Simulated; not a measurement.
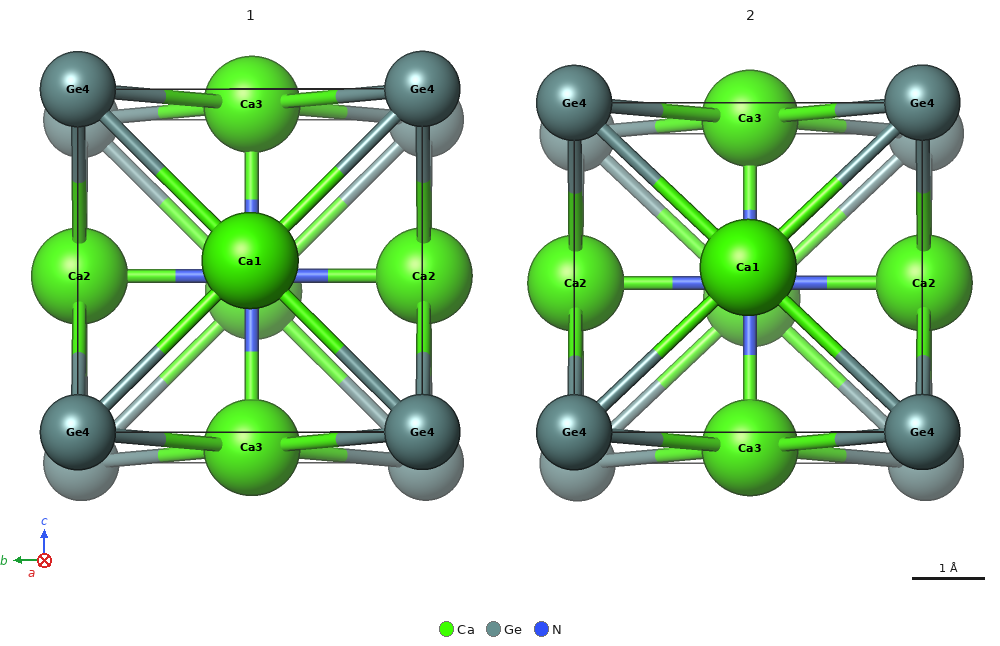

Two geometries of solid Ca3GeN (set up in Pm-3m): one is the relaxed structure, the other was perturbed away from it. A ball-and-stick model of the cell of the calculation, seen from a free direction.

Theory: DFT r2SCAN, scalar-relativistic, plane waves, PAW. Set-up: plane-wave cutoff 500 eV; k-point mesh 8 × 8 × 8; occupations gaussian; smearing width 0.1 eV; no spin polarisation.

Which one is perturbed?

Answer. Structure 2 is the perturbed one. Uniaxial strain along c, −4.0 %, is applied. The a and b axes and the atoms are relaxed. Cell: a = b 4.792 → 4.844 Å (+1.1 %), c 4.792 → 4.600 Å (−4.0 %). Volume −1.9 %. No atom moves by more than 0.005 Å relative to the cell. Among the bonded contacts that change: Ca–N 2.396 → 2.300 to 2.422 Å, Ca–Ge 3.389 → 3.340 to 3.425 Å. The space group (tolerance 0.01 Å) goes from Pm-3m (No. 221) to P4/mmm (No. 123). It costs 11.0 meV per atom. The pressure goes from 0.0 to 1.4 GPa. The principal stresses (compression positive) are 4.2 GPa along c and none across it.

Wall-clock times with 5 atoms in the input, where recorded: r2SCAN single point, 30 s; r2SCAN cell relaxation, 3.8 min. They ran on one thread of Arm Neoverse N1. Each time covers all that its run computed. The hosts were shared, and the program was a development build.
